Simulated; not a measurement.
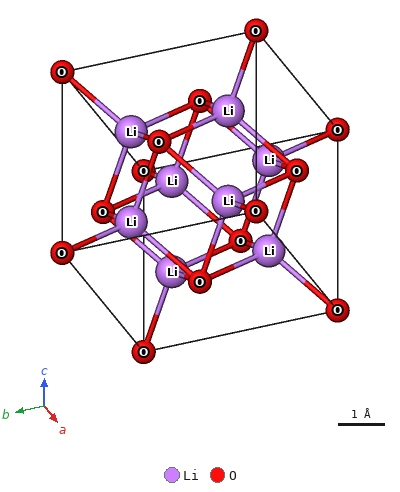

**Figure 1.** The structure as given in the input (ball-and-stick view of the cell 4 times as large as that of the calculation, set on its symmetry axes, seen at an oblique angle). Near neighbours in the crystal (not all of them lie inside the picture): Li has 4 O at 2.00 Å; O has 8 Li at 2.00 Å.

## Geometry relaxation, with input and output: Li2O

- system: Li2O (Fm-3m, 3 atoms in the cell)
- method: DFT r2SCAN, scalar-relativistic, plane waves, PAW, no spin polarisation

The structure derives from an entry of the Crystallography Open Database.

## Input
```yaml
crystal:
  lattice:
    - [0.0, 2.305, 2.305]
    - [2.305, 0.0, 2.305]
    - [2.305, 2.305, 0.0]
  atoms:
    - { symbol: Li, position: [0.25, 0.25, 0.25] }
    - { symbol: Li, position: [0.75, 0.75, 0.75] }
    - { symbol: O, position: [0.0, 0.0, 0.0] }
basis:
  ecutwfc: 500
kpoints:
  mp_grid: { grid: [8, 8, 8] }
hamiltonian:
  xc: r2scan
scf:
  occupations: { method: gaussian, width: 0.02 }
output:
  forces: true
  stress: true
  eigenvalues: true
  write_density: true
  write_potential: true
  elf: true
  volumetric_format: npy
relax:
  adjacent_minimum: "off"
  f_tol: 0.005
  max_steps: 80
  cell: { stress_tol: 0.05 }
```

Launched with:
```bash
dft run input.yaml --threads 1 --pin off --max-ram 2560MiB --backend cpu --events-out ev --progress --plain --runs-dir out
```

## Log
```
Engine: dft, aarch64-unknown-linux-gnu
Pseudopotentials: kind: paw
Pseudopotential: Li, paw, valence charge 3, recommended cutoff 500 eV (meta_gga), Li.paw
Pseudopotential: O, paw, valence charge 6, recommended cutoff 500 eV (meta_gga), O.paw
Functional definition: r2SCAN
  parameter k0 = 0.174
  parameter k1 = 0.065
  parameter a1 = 4.9479
  exchange = r2scan_x(k0 = k0, k1 = k1, a1 = a1)
  correlation = r2scan_c
Crystal: 3 atoms, lattice volume = 24.493 Å³
Basis set: ecut = 500 eV, 609 PW (Γ), exchange–correlation on 96×96×96 points (64 copies of the dense FFT grid, shifted against one another)
Bands: 10, of which v1, the nominal top of the filled ones, is band 6 counted from 1 (5 counted from 0)
Symmetry: 48 space group operations
Space group: Fm-3m (ITA 225), of the structure as read, at distance tolerance 2.9e-5 Å
k-points: 29 of 512
Non-local potential: Li, projectors of the file, l = 0: 3, l = 1: 2, l = 2: 1
Non-local potential: O, projectors of the file, l = 0: 2, l = 1: 2, l = 2: 1
PAW form: soft (Blöchl's): semilocal exchange-correlation on the pseudo side does not see the compensation charge
PAW frozen core: O, regenerated for the run's functional (the file was generated under x = pbe(κ = 0.804, μ = 0.2195149727645171), c = pbe(β = 0.06672455060314922))
PAW one-centre angular grid: Li, 302 points (default); XC on 327 of its mesh's 2665 points in the sphere
PAW one-centre angular grid: O, 302 points (default); XC on 160 Gauss nodes
Initial density: superposition of atomic densities (neutral atoms: chi_scale 0, normalization atom), corrected by the library's trained network
Initial wavefunctions: pseudopotential atomic-orbital guess
Functional: x = r2scan, c = r2scan; τ floored in thin density (d = 2e-4 eV/Å³)
SCF iter   1: F=—  HF=-982.101478 eV  |F-HF|=—  |Δ(HF+E_count)|=         —  Δρ=6.80e-3  dr2=1.26e-2  dr2_τ=6.02e-2  ethr=1.77e-3  ⟨swp⟩=5.9  Hψ=1712  notcnv=0
preconditioner: auto → none  [insulator: Δε(μ)=5.833 eV  Ē_g=17.354 eV  σ=0.020 eV  W_gap=1.00  n_scr=8 (ndim 8)  ℏωp=21.2 eV  f_vac=0.000  D(μ)=0.00/eV (n_scr^D=0)  ε∞_Penn≈2.5]
SCF iter   2: F=—  HF=-982.193462 eV  |F-HF|=—  |Δ(HF+E_count)|=   9.20e-2  Δρ=5.30e-3  dr2=2.40e-3  dr2_τ=7.39e-4  ethr=1.05e-4  ⟨swp⟩=3.0  Hψ=920  notcnv=0
SCF iter   3: F=—  HF=-982.193202 eV  |F-HF|=—  |Δ(HF+E_count)|=   2.60e-4  Δρ=1.76e-3  dr2=5.53e-4  dr2_τ=4.49e-5  ethr=2.00e-5  ⟨swp⟩=2.1  Hψ=492  notcnv=0
SCF iter   4: F=—  HF=-982.193143 eV  |F-HF|=—  |Δ(HF+E_count)|=   5.82e-5  Δρ=6.53e-4  dr2=5.25e-5  dr2_τ=4.99e-6  ethr=4.61e-6  ⟨swp⟩=1.4  Hψ=303  notcnv=0
SCF iter   5: F=—  HF=-982.193138 eV  |F-HF|=—  |Δ(HF+E_count)|=   5.28e-6  Δρ=1.48e-4  dr2=1.46e-6  dr2_τ=3.44e-7  ethr=4.37e-7  ⟨swp⟩=1.0  Hψ=290  notcnv=0
SCF iter   6: F=-982.193138 eV  HF=-982.193138 eV  |F-HF|=3.67e-8  |Δ(HF+E_count)|=   1.95e-7  Δρ=2.75e-5  dr2=5.91e-8  dr2_τ=9.61e-9  ethr=8.33e-10  ⟨swp⟩=4.0  Hψ=1396  notcnv=0
SCF 1 converged in 6 iterations: F = -982.193138 eV  dr2 = 5.91e-8
  greatest PAW one-centre occupation: 0.999 electrons in one spin orbital (limit 2), on the Li atom at site 1 (counted from 0), in its partial waves of l = 0
relax step   1: F+E_penalty+E_count = -982.19313820 eV  Δ(F+E_penalty+E_count) = +0.000e0 eV  max|allowed force component| = 2.467e-17 eV/Å  Δτ_max = 0.0000 Å  P = -2.016 GPa  Ω = 24.493 Å³  (6 SCF iters, dr2 threshold 1.00e-7 eV, accepted)
Crystal: 3 atoms, lattice volume = 24.302 Å³
Initial density: handed on by an earlier stage of this run
Initial wavefunctions: those handed on with the density
iter 1 solved again at ethr=7.00e-7 eV; its pass at ethr=3.10e-3 eV (dr2=8.40e-5 eV) is discarded
SCF iter   1: F=—  HF=-982.195081 eV  |F-HF|=—  |Δ(HF+E_count)|=         —  Δρ=5.88e-4  dr2=8.18e-5  dr2_τ=3.22e-4  ethr=7.00e-7  ⟨swp⟩=1.4  Hψ=2099  notcnv=0
preconditioner: auto → none  [insulator: Δε(μ)=5.744 eV  Ē_g=17.270 eV  σ=0.020 eV  W_gap=1.00  n_scr=8 (ndim 8)  ℏωp=21.3 eV  f_vac=0.000  D(μ)=0.00/eV (n_scr^D=0)  ε∞_Penn≈2.5]
SCF iter   2: F=—  HF=-982.195220 eV  |F-HF|=—  |Δ(HF+E_count)|=   1.39e-4  Δρ=3.22e-4  dr2=1.40e-5  dr2_τ=4.71e-6  ethr=6.81e-7  ⟨swp⟩=2.0  Hψ=522  notcnv=0
SCF iter   3: F=—  HF=-982.195219 eV  |F-HF|=—  |Δ(HF+E_count)|=   1.16e-6  Δρ=9.21e-5  dr2=2.06e-6  dr2_τ=2.26e-7  ethr=1.16e-7  ⟨swp⟩=2.1  Hψ=382  notcnv=0
SCF iter   4: F=-982.195220 eV  HF=-982.195220 eV  |F-HF|=1.13e-8  |Δ(HF+E_count)|=   9.25e-7  Δρ=2.46e-5  dr2=9.31e-8  dr2_τ=1.70e-8  ethr=2.50e-9  ⟨swp⟩=4.2  Hψ=1390  notcnv=0
SCF 2 converged in 4 iterations: F = -982.195220 eV  dr2 = 9.31e-8
relax step   2: F+E_penalty+E_count = -982.19522023 eV  Δ(F+E_penalty+E_count) = -2.082e-3 eV  max|allowed force component| = 6.785e-17 eV/Å  Δτ_max = 0.0000 Å  P = -1.388 GPa  Ω = 24.302 Å³  energy of the carried Pulay correction = +4.731e-5 eV  (4 SCF iters, dr2 threshold 3.00e-7 eV, accepted)
Crystal: 3 atoms, lattice volume = 23.890 Å³
iter 1 solved again at ethr=3.42e-6 eV; its pass at ethr=3.10e-3 eV (dr2=4.10e-4 eV) is discarded
SCF iter   1: F=—  HF=-982.196467 eV  |F-HF|=—  |Δ(HF+E_count)|=         —  Δρ=1.34e-3  dr2=4.10e-4  dr2_τ=1.54e-3  ethr=3.42e-6  ⟨swp⟩=1.1  Hψ=2080  notcnv=0
preconditioner: auto → none  [insulator: Δε(μ)=5.794 eV  Ē_g=17.443 eV  σ=0.020 eV  W_gap=1.00  n_scr=8 (ndim 8)  ℏωp=21.5 eV  f_vac=0.000  D(μ)=0.00/eV (n_scr^D=0)  ε∞_Penn≈2.5]
SCF iter   2: F=—  HF=-982.197074 eV  |F-HF|=—  |Δ(HF+E_count)|=   6.07e-4  Δρ=7.24e-4  dr2=6.99e-5  dr2_τ=2.37e-5  ethr=3.42e-6  ⟨swp⟩=2.0  Hψ=522  notcnv=0
SCF iter   3: F=—  HF=-982.197067 eV  |F-HF|=—  |Δ(HF+E_count)|=   6.63e-6  Δρ=2.04e-4  dr2=9.81e-6  dr2_τ=1.09e-6  ethr=5.83e-7  ⟨swp⟩=2.1  Hψ=378  notcnv=0
SCF iter   4: F=—  HF=-982.197072 eV  |F-HF|=—  |Δ(HF+E_count)|=   5.47e-6  Δρ=5.38e-5  dr2=4.64e-7  dr2_τ=7.76e-8  ethr=8.17e-8  ⟨swp⟩=2.4  Hψ=442  notcnv=0
SCF iter   5: F=-982.197073 eV  HF=-982.197073 eV  |F-HF|=1.22e-8  |Δ(HF+E_count)|=   1.71e-7  Δρ=1.45e-5  dr2=4.08e-8  dr2_τ=3.18e-9  ethr=2.50e-9  ⟨swp⟩=7.0  Hψ=1674  notcnv=0
SCF 3 converged in 5 iterations: F = -982.197073 eV  dr2 = 4.08e-8
relax step   3: F+E_penalty+E_count = -982.19707257 eV  Δ(F+E_penalty+E_count) = -1.852e-3 eV  max|allowed force component| = 1.110e-16 eV/Å  Δτ_max = 0.0000 Å  P = +0.050 GPa  Ω = 23.890 Å³  energy of the carried Pulay correction = +1.505e-4 eV  (5 SCF iters, dr2 threshold 3.00e-7 eV, accepted)
Crystal: 3 atoms, lattice volume = 23.904 Å³
iter 1 solved again at ethr=6.67e-9 eV; its pass at ethr=3.10e-3 eV (dr2=8.01e-7 eV) is discarded
SCF iter   1: F=—  HF=-982.197070 eV  |F-HF|=—  |Δ(HF+E_count)|=         —  Δρ=5.60e-5  dr2=7.67e-7  dr2_τ=1.97e-6  ethr=6.67e-9  ⟨swp⟩=1.1  Hψ=1953  notcnv=0
preconditioner: auto → none  [insulator: Δε(μ)=5.766 eV  Ē_g=17.413 eV  σ=0.020 eV  W_gap=1.00  n_scr=8 (ndim 8)  ℏωp=21.5 eV  f_vac=0.000  D(μ)=0.00/eV (n_scr^D=0)  ε∞_Penn≈2.5]
SCF iter   2: F=—  HF=-982.197071 eV  |F-HF|=—  |Δ(HF+E_count)|=   9.31e-7  Δρ=3.18e-5  dr2=1.28e-7  dr2_τ=4.63e-8  ethr=6.39e-9  ⟨swp⟩=2.0  Hψ=406  notcnv=0
SCF iter   3: F=—  HF=-982.197071 eV  |F-HF|=—  |Δ(HF+E_count)|=   2.54e-8  Δρ=7.16e-6  dr2=1.06e-8  dr2_τ=7.98e-10  ethr=1.07e-9  ⟨swp⟩=2.2  Hψ=379  notcnv=0
SCF iter   4: F=-982.197071 eV  HF=-982.197071 eV  |F-HF|=6.00e-10  |Δ(HF+E_count)|=   2.26e-9  Δρ=2.17e-6  dr2=9.71e-10  dr2_τ=9.65e-11  ethr=5.24e-11  ⟨swp⟩=5.1  Hψ=1050  notcnv=0
SCF 4 converged in 4 iterations: F = -982.197071 eV  dr2 = 9.71e-10
relax step   4: F+E_penalty+E_count = -982.19707107 eV  Δ(F+E_penalty+E_count) = +1.497e-6 eV  max|allowed force component| = 1.419e-16 eV/Å  Δτ_max = 0.0000 Å  P = -0.003 GPa  Ω = 23.904 Å³  energy of the carried Pulay correction = +1.470e-4 eV  (4 SCF iters, dr2 threshold 6.28e-9 eV, accepted)
Initial wavefunctions: pseudopotential atomic-orbital guess (no wavefunctions were taken with the density)
iter 1 solved again at ethr=2.88e-7 eV; its pass at ethr=3.10e-3 eV (dr2=3.45e-5 eV) is discarded
SCF iter   1: F=—  HF=-982.196903 eV  |F-HF|=—  |Δ(HF+E_count)|=         —  Δρ=5.71e-5  dr2=7.41e-8  dr2_τ=2.77e-7  ethr=2.88e-7  ⟨swp⟩=2.0  Hψ=2290  notcnv=0
preconditioner: auto → none  [insulator: Δε(μ)=5.767 eV  Ē_g=17.414 eV  σ=0.020 eV  W_gap=1.00  n_scr=8 (ndim 8)  ℏωp=21.5 eV  f_vac=0.000  D(μ)=0.00/eV (n_scr^D=0)  ε∞_Penn≈2.5]
SCF iter   2: F=—  HF=-982.196904 eV  |F-HF|=—  |Δ(HF+E_count)|=   4.88e-7  Δρ=2.84e-5  dr2=2.11e-8  dr2_τ=2.36e-8  ethr=6.17e-10  ⟨swp⟩=2.4  Hψ=455  notcnv=0
SCF iter   3: F=—  HF=-982.196904 eV  |F-HF|=—  |Δ(HF+E_count)|=   4.52e-8  Δρ=1.02e-5  dr2=1.52e-8  dr2_τ=2.45e-9  ethr=1.75e-10  ⟨swp⟩=2.0  Hψ=406  notcnv=0
SCF iter   4: F=—  HF=-982.196904 eV  |F-HF|=—  |Δ(HF+E_count)|=   2.49e-9  Δρ=8.10e-7  dr2=4.19e-11  dr2_τ=2.99e-11  ethr=1.27e-10  ⟨swp⟩=2.1  Hψ=371  notcnv=0
SCF iter   5: F=-982.196904 eV  HF=-982.196904 eV  |F-HF|=2.84e-12  |Δ(HF+E_count)|=  8.06e-11  Δρ=1.94e-7  dr2=1.76e-12  dr2_τ=1.72e-12  ethr=1.00e-12  ⟨swp⟩=4.3  Hψ=889  notcnv=0
SCF 5 converged in 5 iterations: F = -982.196904 eV  dr2 = 1.76e-12
relax step   5: F+E_penalty+E_count = -982.19690355 eV  Δ(F+E_penalty+E_count) = +1.675e-4 eV  max|allowed force component| = 1.234e-16 eV/Å  Δτ_max = 0.0000 Å  P = +0.006 GPa  Ω = 23.904 Å³  stress off target by 6.35e-3 GPa  SCF on the basis re-selected at this cell (its energy is not comparable with the rows above)  (5 SCF iters)
```

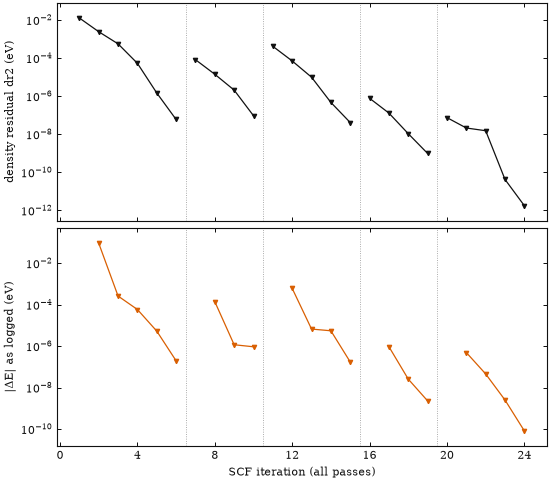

**Figure 2.** Convergence of the self-consistent field: density residual dr2 and size of the energy change against the SCF iteration. The dotted lines part the SCF passes of the relaxation: geometry steps, rejected trials and re-solves on a re-selected basis. The 5 passes take 4 to 6 iterations each, 24 in all.

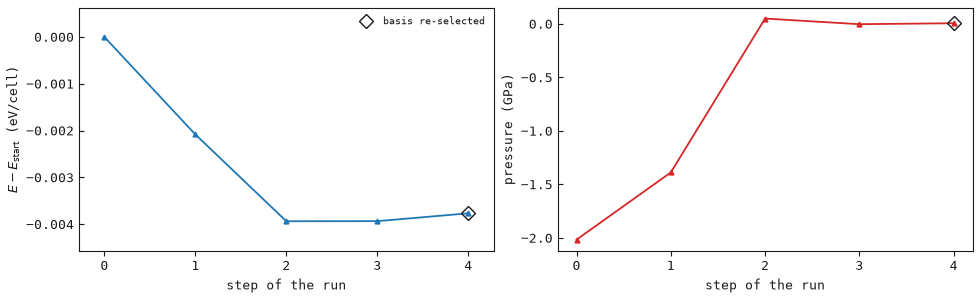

**Figure 3.** Progress of the relaxation, step by step (the first geometry is step 0 here and step 1 in the log).

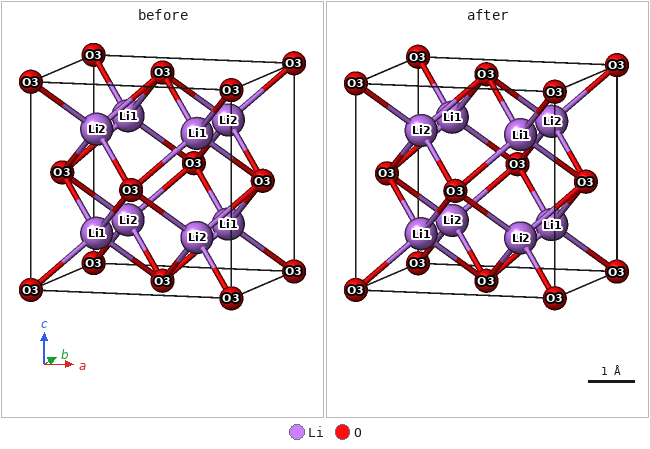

**Figure 4.** Before (left) and after (right) the relaxation, at one scale (ball-and-stick view of the cell 4 times as large as that of the calculation, set on its symmetry axes, seen slightly off an axis). The energy falls by 3.9 meV per cell of the calculation in 3 geometry steps. All forces vanish by symmetry, so only the cell relaxes. Pressure: −2.02 GPa at the start and 0.01 GPa at the end. No atom moves by more than 0.005 Å relative to the cell. The volume changes by −2.4 %, with a = b = c 4.610 → 4.573 Å (−0.8 %). Distances before and after: Li1–O3 1.996 → 1.980 Å. The space group stays Fm-3m (No. 225). A last SCF at the same geometry on a re-selected plane-wave basis shifts the energy by +0.2 meV per cell of the calculation. (Atoms are counted from 1 in the order of the input.)

```
basis re-selected at this cell: Δ(F+E_penalty+E_count) = +1.675e-4 eV, ΔP = +0.009 GPa vs the last step (what re-selecting the basis moved, of the pressure what is left beyond the Pulay correction that the steps carried, after the strain that the cell walked since its last selection, with what the two solves' SCF thresholds leave and, on support functions, any second-order correction that the steps lacked; it is no measure of the basis error at this ecutwfc). This SCF's stress stands 6.35e-3 GPa from its target on what of the cell is left free (relax.cell.stress_tol is 5.00e-2 GPa) and its largest allowed force component is 1.23e-16 eV/Å (relax.f_tol is 5.00e-3 eV/Å): within both
SCF converged after 5 iterations
Free energy (F): -982.196904 eV
Harris-Foulkes:  -982.196904 eV  (|F-HF|=2.84e-12)
Internal energy: -982.196904 eV  (E = F + TS)
E sigma→0 (E₀):  -982.196904 eV
Fermi energy:    5.618216 eV
--- Per-component energies (eV) ---
  E_band       = -182.785268
  E_kinetic    = 224.594377
  E_local      = -562.306735  (includes V_loc(G=0)·N_el)
  E_nonlocal   = -18.737353
  E_hartree    = 186.532053
  E_xc         = -96.851165
  E_vxc        = -139.487269  (∫ρ·V_xc dr)
  E_paw        = -203.781116  (= ΣΔE_a)
  E_vpaw       = -68.955573  (= ΣTr[D̂ρ^β])
  E_aug_tail   = 0.000910  (compensation charges beyond the density's cutoff)
  E_vtau       = 9.042251  (kinetic-family band-sum trace: ∫τ·v_τ [+ j·A + Jᵃ·Aᵃ] dr)
  E_ewald      = -511.615934
  E_core_change = -0.031941  (= ΣΔE_core)
  E_smearing   = -0.000000  (= −TS)
  E_closure    = -0.000000  (closes the sum)
  Σ components = -982.196904   (vs F -982.196904, Δ=0.00e0)
--- Forces (eV/Å), atoms counted from 1 ---
  atom   1  Li    -0.00000000     0.00000000     0.00000000
  atom   2  Li     0.00000000    -0.00000000    -0.00000000
  atom   3  O      0.00000000    -0.00000000    -0.00000000
  max |Σ_I F_I| component: 1.85e-17 eV/Å
--- Stress (GPa, compression-positive) ---
        0.006353       0.000000      -0.000000
       -0.000000       0.006353       0.000000
       -0.000000       0.000000       0.006353
  P = ⅓ Tr σ = 0.0064 GPa (0.064 kbar)
--- Band table (eV; the first three rows and the last of 29) ---
  k-point 0: bands = ["-41.3670", "-41.0164", "-13.7178", "2.7346", "2.7346", "2.7346", "8.9383", "15.9739", "15.9739", "15.9739"]
  k-point 1: bands = ["-41.3513", "-41.0277", "-13.6880", "2.2221", "2.6613", "2.6613", "9.3617", "15.9963", "16.1974", "16.1974"]
  k-point 2: bands = ["-41.3077", "-41.0605", "-13.6125", "1.1608", "2.4940", "2.4940", "10.3971", "15.7595", "16.4243", "16.4243"]
  k-point 28: bands = ["-41.1707", "-41.1707", "-13.4380", "0.8922", "1.2047", "1.2047", "10.7564", "14.3688", "18.3499", "18.3499"]
--- Relaxed structure (4 steps of the walk, 4 accepted, 1 SCFs on fresh bases) ---
  F+E_penalty+E_count = -982.19690355 eV   max|allowed force component| = 1.234e-16 eV/Å   (the final SCF, on the basis selected at the relaxed cell)
  cell:  # Å, volume = 23.9040 Å³
    - [7.778403868967172e-34, 2.2863730478180497, 2.2863730478180497]
    - [2.2863730478180497, 1.2531430593402596e-33, 2.2863730478180497]
    - [2.2863730478180497, 2.2863730478180497, -2.8350968451783118e-33]
  atoms:
    - { symbol: Li, position: [0.25, 0.25, 0.25] }
    - { symbol: Li, position: [0.7500000000000002, 0.7500000000000002, 0.7500000000000002] }
    - { symbol: O, position: [1.0088909046768216e-34, -9.044478491243685e-35, -1.6123396700909953e-34] }
```

## Trajectory as extended XYZ (Å, eV, eV/Å), 5 frames, from step=1 to step=5
```
3
Lattice="0.0000 2.3050 2.3050 2.3050 0.0000 2.3050 2.3050 2.3050 0.0000" Properties=species:S:1:pos:R:3:forces:R:3 step=1 energy=-982.19314 pressure_GPa=-2.02
Li    1.1525    1.1525    1.1525    0.0000   0.0000   0.0000
Li    3.4575    3.4575    3.4575    0.0000   0.0000   0.0000
O     0.0000    0.0000    0.0000    0.0000   0.0000   0.0000
3
Lattice="0.0000 2.2990 2.2990 2.2990 0.0000 2.2990 2.2990 2.2990 0.0000" Properties=species:S:1:pos:R:3:forces:R:3 step=2 energy=-982.19522 pressure_GPa=-1.39
Li    1.1495    1.1495    1.1495    0.0000   0.0000   0.0000
Li    3.4485    3.4485    3.4485    0.0000   0.0000   0.0000
O     0.0000    0.0000    0.0000    0.0000   0.0000   0.0000
3
Lattice="0.0000 2.2859 2.2859 2.2859 0.0000 2.2859 2.2859 2.2859 0.0000" Properties=species:S:1:pos:R:3:forces:R:3 step=3 energy=-982.19707 pressure_GPa=0.05
Li    1.1430    1.1430    1.1430    0.0000   0.0000   0.0000
Li    3.4289    3.4289    3.4289    0.0000   0.0000   0.0000
O     0.0000    0.0000    0.0000    0.0000   0.0000   0.0000
3
Lattice="0.0000 2.2864 2.2864 2.2864 0.0000 2.2864 2.2864 2.2864 0.0000" Properties=species:S:1:pos:R:3:forces:R:3 step=4 energy=-982.19707 pressure_GPa=-0.00
Li    1.1432    1.1432    1.1432    0.0000   0.0000   0.0000
Li    3.4296    3.4296    3.4296    0.0000   0.0000   0.0000
O     0.0000    0.0000    0.0000    0.0000   0.0000   0.0000
3
Lattice="0.0000 2.2864 2.2864 2.2864 0.0000 2.2864 2.2864 2.2864 0.0000" Properties=species:S:1:pos:R:3:forces:R:3 step=5 energy=-982.19690 pressure_GPa=0.01
Li    1.1432    1.1432    1.1432    0.0000   0.0000   0.0000
Li    3.4296    3.4296    3.4296    0.0000   0.0000   0.0000
O     0.0000    0.0000    0.0000    0.0000   0.0000   0.0000
```

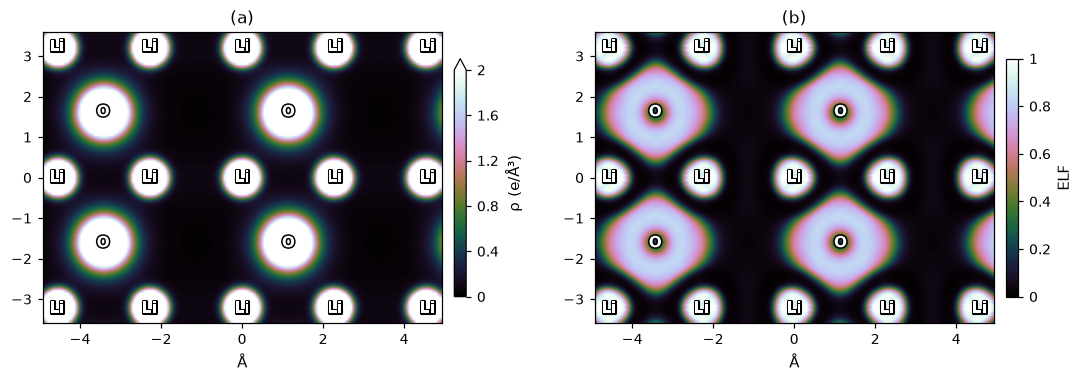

**Figure 5.** (a) valence pseudo-density; (b) electron localisation function on the (101) plane of the conventional cell. The section cuts through Li and O sites. Li–O (1.98 Å): the density is about 0.38 e/Å³ at the midpoint; the ELF is about 0.60 at the midpoint. Away from the nuclei the density in this plane falls to 0.03 e/Å³ at its lowest. The strong features right at Li lie inside the PAW spheres (semicore, d or f shells) and say nothing about bonding. The fields are those of the smooth PAW valence density.

## Summary

```csv
quantity,value
outcome,converged
space group (tolerance 0.01 Å),Fm-3m (225)
electrons treated,12
free energy,−982.1969 eV
Fermi energy,5.618 eV
gap on the k-point mesh,5.77 eV
pressure,0.01 GPa
final volume,23.90 Å³
largest force (length of the vector) at the end,under 0.001 eV/Å
final cell,"a = 3.233 Å, b = 3.233 Å, c = 3.233 Å, α = 60.00°, β = 60.00°, γ = 60.00°"
hardware,"1 thread of Arm Neoverse V1, 24 GiB of memory available, shared host"
wall time,6.7 s
peak memory,0.33 GiB
```
